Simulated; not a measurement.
# GaN: what the fields show

```
Ga N
1.0
     0.00000   -2.24895   -2.24895
     0.00000    2.24895   -2.24895
     4.45922    0.00000    0.00000
Ga N
2 2
Direct
  0.50000 0.50000 0.50000
  0.00000 0.00000 0.00000
  0.50000 0.00000 0.75000
  0.00000 0.50000 0.25000
```

Space group I-4m2; a cell that goes back to a database of computed crystals (as listed there, or changed since), not necessarily the ambient phase; started from the database structure prototype, which need not be the ambient phase; changed on purpose from its base cell (uniaxial x strain -0.9%).

The calculation used DFT, r2SCAN, plane waves, PAW.

The density is the valence pseudo-density of a PAW calculation; it isn't the true density close to the nuclei.

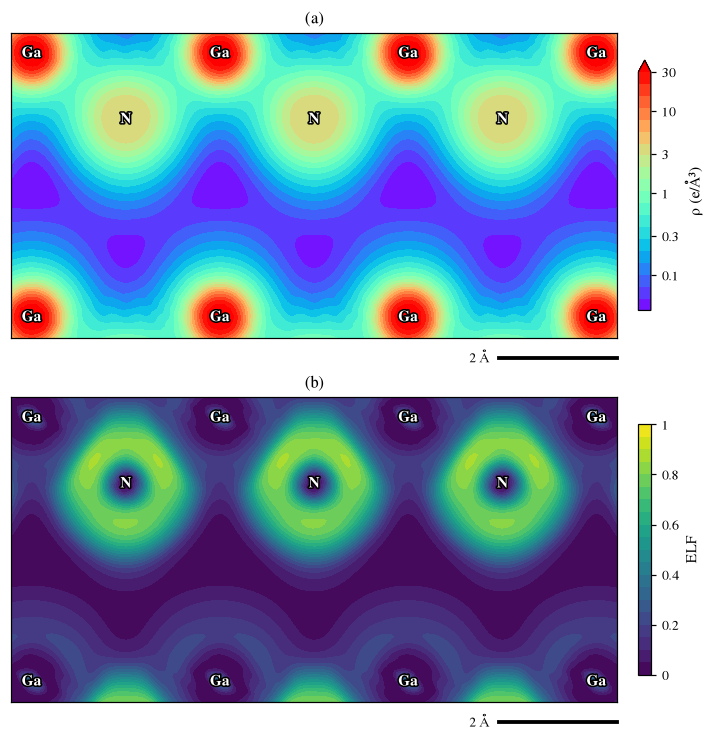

Figure 1. (a) valence charge density (pseudo); (b) ELF on the (010) plane of the conventional cell.

### Interpret the plot.

The plane passes through Ga and N nuclei. Ga–N (1.94 Å): the density is about 0.75 e/Å³ at the midpoint; the ELF peaks at about 0.85 in the valence shell of N, 0.7 Å from its nucleus, and is about 0.50 at the midpoint. Between the atoms the lowest density in this plane is 0.04 e/Å³.

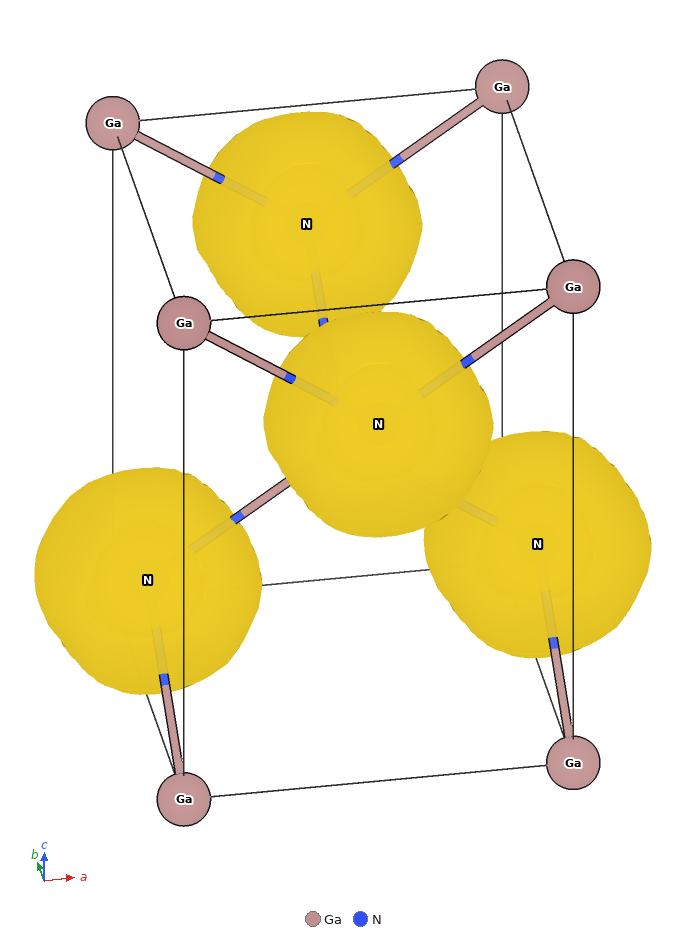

Figure 2. Isosurface of the electron localisation function at 0.7 (yellow), seen at an oblique angle. Core shells and regions of very low density are left out. Sticks mark near contacts.

### Describe the localisation domains.

The surface consists of two regions wrapped around N (the valence shell of each), counted in one cell of 4 atoms. Any copies at cell faces, edges or corners count once.

### Does the calculation make it a metal, or give it a gap?

It is gapped, with a Kohn–Sham gap of 2.2 eV on the k-point mesh, an upper bound to the gap of this method.

The r2SCAN single point behind this (2 atoms in its input) took 2 s of wall time on 4 threads of Arm Neoverse V2, with a peak memory of 0.4 GiB. Launch command: `dft run input.yaml --threads 4 --pin off --max-ram 4608MiB --backend cpu --events-out ev --progress --plain --runs-dir out`. The host was shared, and the program was a development build.
